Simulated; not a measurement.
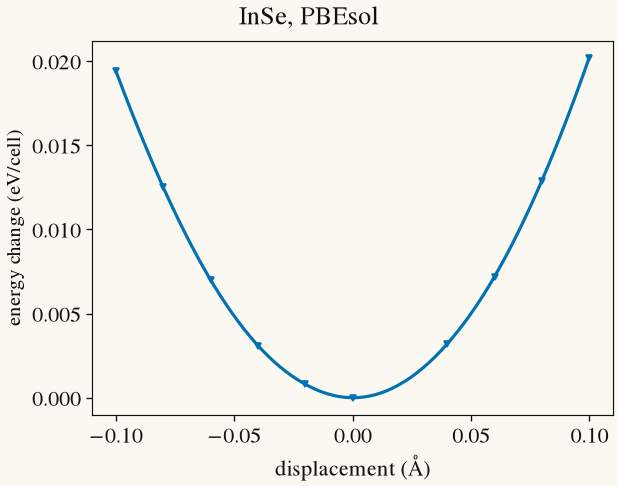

The plot gives the computed energy change against displacement for InSe, space group C2/m (No. 12).

Starting cell:
```yaml
crystal:
  lattice:
    - [5.87493, -2.05527, -0.00529]
    - [5.87493, 2.05527, -0.00529]
    - [-1.60512, 0.00000, 4.27209]
  atoms:
    - { symbol: In, position: [0.88580, 0.88580, 0.02905] }
    - { symbol: In, position: [0.11420, 0.11420, 0.97095] }
    - { symbol: Se, position: [0.65472, 0.65472, 0.63749] }
    - { symbol: Se, position: [0.34528, 0.34528, 0.36251] }
```

Method: one atom of a crystal moved along a line, all else fixed, by plane-wave density functional theory with PAW datasets, free energies less that of the undisturbed cell, pressure positive in compression; scalar-relativistic. Level: PBEsol, no spin polarisation.

| setting | value |
| --- | --- |
| wave cutoff | 420 eV |
| k mesh | 8×8×6 |
| occupations | Gaussian |
| smearing width | 0.05 eV |
| k shift | (0, 0, 0) (mesh steps) |
| start | relaxed |
| moved atom | 1 |
| direction | (0, 0, 1) (Cartesian unit vector) |

From this curve and the settings, what does the calculation give for the force along the direction (sum over moved atoms), pressure and gap on the k mesh at the same points?

The force along the direction (sum over moved atoms) falls from 0.3823 eV/Å at displacement −0.10 Å to −0.4055 eV/Å at 0.10 Å, and changes sign near 0.00 Å. The pressure rises from −0.067 GPa at displacement −0.10 Å to 0.229 GPa at 0.10 Å, and changes sign near 0.00 Å. The gap on the k mesh stays open and runs from 0.671 eV at displacement −0.10 Å to 0.710 eV at 0.10 Å.

```json
{"displacement (Å)": "-0.10", "force along the direction (sum over moved atoms) (eV/Å)": "0.3823", "pressure (GPa)": "-0.067", "gap on the k mesh (eV)": "0.671"}
{"displacement (Å)": "-0.08", "force along the direction (sum over moved atoms) (eV/Å)": "0.3084", "pressure (GPa)": "-0.067", "gap on the k mesh (eV)": "0.676"}
{"displacement (Å)": "-0.06", "force along the direction (sum over moved atoms) (eV/Å)": "0.2331", "pressure (GPa)": "-0.060", "gap on the k mesh (eV)": "0.680"}
{"displacement (Å)": "-0.04", "force along the direction (sum over moved atoms) (eV/Å)": "0.1565", "pressure (GPa)": "-0.046", "gap on the k mesh (eV)": "0.684"}
{"displacement (Å)": "-0.02", "force along the direction (sum over moved atoms) (eV/Å)": "0.0787", "pressure (GPa)": "-0.026", "gap on the k mesh (eV)": "0.688"}
{"displacement (Å)": "0.00", "force along the direction (sum over moved atoms) (eV/Å)": "-0.0002", "pressure (GPa)": "0.001", "gap on the k mesh (eV)": "0.692"}
{"displacement (Å)": "0.04", "force along the direction (sum over moved atoms) (eV/Å)": "-0.1605", "pressure (GPa)": "0.073", "gap on the k mesh (eV)": "0.700"}
{"displacement (Å)": "0.06", "force along the direction (sum over moved atoms) (eV/Å)": "-0.2417", "pressure (GPa)": "0.119", "gap on the k mesh (eV)": "0.703"}
{"displacement (Å)": "0.08", "force along the direction (sum over moved atoms) (eV/Å)": "-0.3234", "pressure (GPa)": "0.171", "gap on the k mesh (eV)": "0.707"}
{"displacement (Å)": "0.10", "force along the direction (sum over moved atoms) (eV/Å)": "-0.4055", "pressure (GPa)": "0.229", "gap on the k mesh (eV)": "0.710"}
```

Run times: 10 of the runs behind this (PBEsol single point; inputs of 4 atoms) needed 27 to 36 s of wall time each (median 34 s), on one thread of Intel Xeon at 2.7 GHz. Launch command: `dft run input.yaml --threads 1 --pin off --max-ram 2560MiB --backend cpu --events-out ev --progress --plain --runs-dir out`. The hosts were shared with other jobs. The program was a development build.
